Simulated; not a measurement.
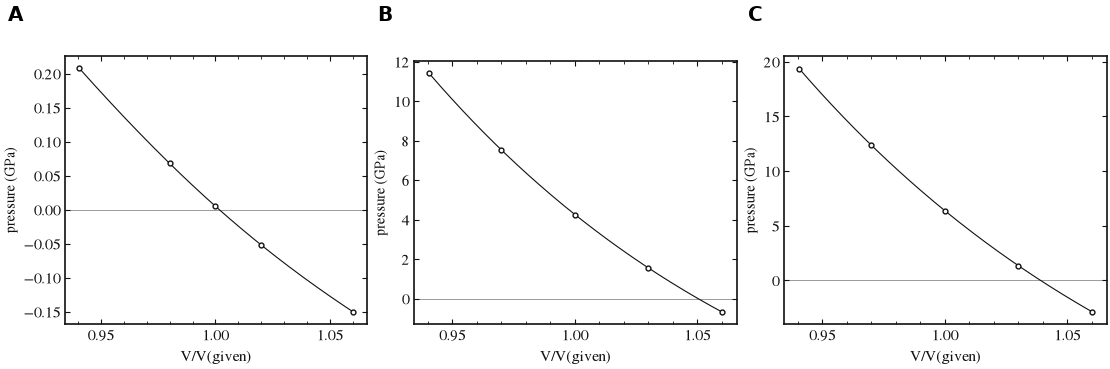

Each panel shows the pressure against V/V(given) for one of these solids: CdAg, Pm-3m (No. 221), 18.5 Å³/atom; InRh, Pm-3m (No. 221), 16.3 Å³/atom; Na, Fd-3m (No. 227), 54.3 Å³/atom.

Method: periodic Kohn-Sham DFT of a crystal at fixed atoms, scaled to the stated factor times the given cell; pressure positive in compression, energy less spherical unpolarised free atoms. Level: PBE.

Which panel belongs to which solid?

Answer. A is Na (pressure from −0.150 GPa to 0.208 GPa); B is CdAg (pressure from −0.7 GPa to 11.4 GPa); C is InRh (pressure from −2.9 GPa to 19.4 GPa).

Timing: 15 timed runs behind this (inputs of 2 atoms) took 3.1 to 25 s of wall time each (median 4.9 s), on one thread (processor not recorded). The program was a development build.
